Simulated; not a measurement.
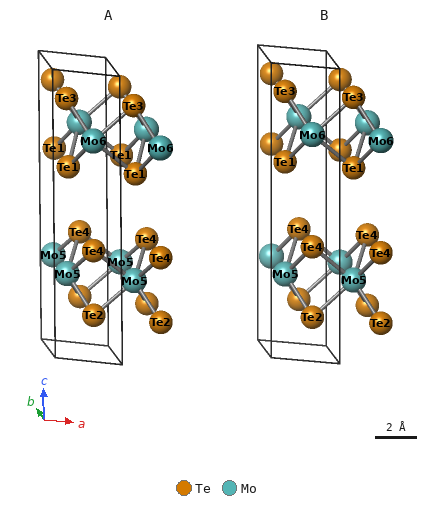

Two geometries of solid Te2Mo (built on the Te2Mo-type type): one is the relaxed structure, the other was perturbed away from it. Style: ball-and-stick. Shown: the cell of the calculation, repeated 2 × 2 × 1 with one cell outlined, slightly off an axis.

Computed with an electronic-structure code, DFT r2SCAN, scalar-relativistic, plane waves, PAW. (plane-wave cutoff 500 eV; k-point mesh 8 × 8 × 2; occupations gaussian; smearing width 0.05 eV; collinear spin)

### Which one is perturbed?

Structure A is the perturbed one. The cell is strained by +1.5 % roughly along [−1 3 0], −2.1 % roughly along [3 3 −1], −3.3 % roughly along [3 1 1] (volume −3.9 %) and atoms are displaced by up to 0.19 Å (root mean square over those that move 0.13 Å) relative to the cell: Mo6 0.11 Å in a general direction near −b, Te2 0.19 Å along [−1 3 1]. No relaxation follows. Energy change: +110 meV per atom. The pressure goes from −0.2 to 7.5 GPa. The principal stresses (compression positive) are 13.2 GPa along [2 2 1], 5.7 GPa in a general direction near [3 3 −1], 3.6 GPa roughly along [1 −1 0]. The largest force is 3 eV/Å, on Te4, along [1 3 2]. The forces point partly back along the displacements (cosine −0.63). Some distances before and after: Mo–Te 2.728 → 2.549 to 2.800 Å. The space group (tolerance 0.01 Å) goes from P6_3/mmc (No. 194) to P1 (No. 1).

Limits of the set-up: without a dispersion correction the spacing of layers or molecules that only dispersion holds together is unreliable.

Wall times with 6 atoms in the input: r2SCAN fixed-volume relaxation, 64 s; r2SCAN single point, 1.8 min. They ran on 4 threads of Arm Neoverse V1. Launch command: `dft run input.yaml --threads 4 --pin off --max-ram 7168MiB --backend cpu --events-out ev --progress --plain --runs-dir out`. Each time covers all that its run computed. The hosts were shared, and the program was a development build.
